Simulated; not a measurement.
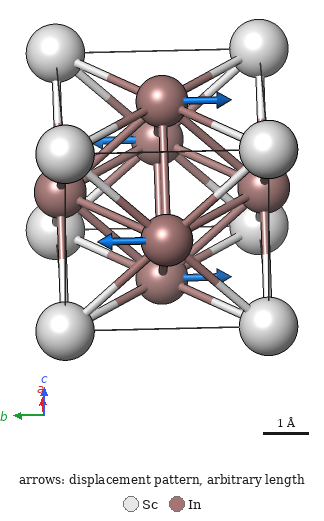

The lowest optical mode of a crystal of ScIn₃, space group Pm-3m (No. 221), at the zone centre. The blue arrows give the relative displacements of the atoms. A ball-and-stick model of the cell of the calculation, seen from a free direction.

All numbers below come from DFT PBE, scalar-relativistic, plane waves, PAW.

Input
```yaml
crystal:
  lattice:
    - [4.5397851739, 0.0, 0.0]
    - [0.0, 4.5397851739, 0.0]
    - [0.0, 0.0, 4.5397851739]
  atoms:
    - { symbol: Sc, position: [0.0, 0.0, 0.0] }
    - { symbol: In, position: [0.0, 0.5, 0.5] }
    - { symbol: In, position: [0.5, 0.0, 0.5] }
    - { symbol: In, position: [0.5, 0.5, 0.0] }
basis:
  ecutwfc: 420
kpoints:
  mp_grid: { grid: [10, 10, 10] }
hamiltonian:
  xc: pbe
scf:
  occupations: { method: fermi_dirac, width: 0.15 }
output:
  eigenvalues: true
phonons:
  method: dfpt
  eigenvectors: true
  qmesh: [2, 2, 2]
  temperatures: { t_max: 1000, t_step: 100 }
  qpath:
    path:
      - [[0.0, 0.0, 0.0], [0.0, 0.5, 0.0], [0.5, 0.5, 0.0], [0.0, 0.0, 0.0], [0.5, 0.5, 0.5], [0.0, 0.5, 0.0]]
      - [[0.5, 0.5, 0.5], [0.5, 0.5, 0.0]]
    npoints: 8
```

Launched with:
```bash
dft run input.yaml --threads 1 --pin off --max-ram 2560MiB --backend cpu --events-out ev --progress --plain --runs-dir out
```

The frequencies depend somewhat on the k-mesh and the smearing.

Q: Is this crystal at a minimum with respect to the drawn distortion?

A: Yes: this softest mode has a real frequency, and so have all others here. That speaks for this wave vector alone: the rest of the zone isn't judged here. This is the T₂u mode (triply degenerate; one member of the set is drawn) at 2.51 THz, the lowest optical level, silent by symmetry (neither infrared- nor Raman-active). The Sc atoms stay at rest; atoms of one kind move against one another, with no net shift of their sublattice.

Cost: the PBE phonon run behind this took 21 min of wall time on one thread of Intel Xeon at 2.7 GHz, with a peak memory of 1.7 GiB. The host was shared, so the time is rough. The program was a development build.
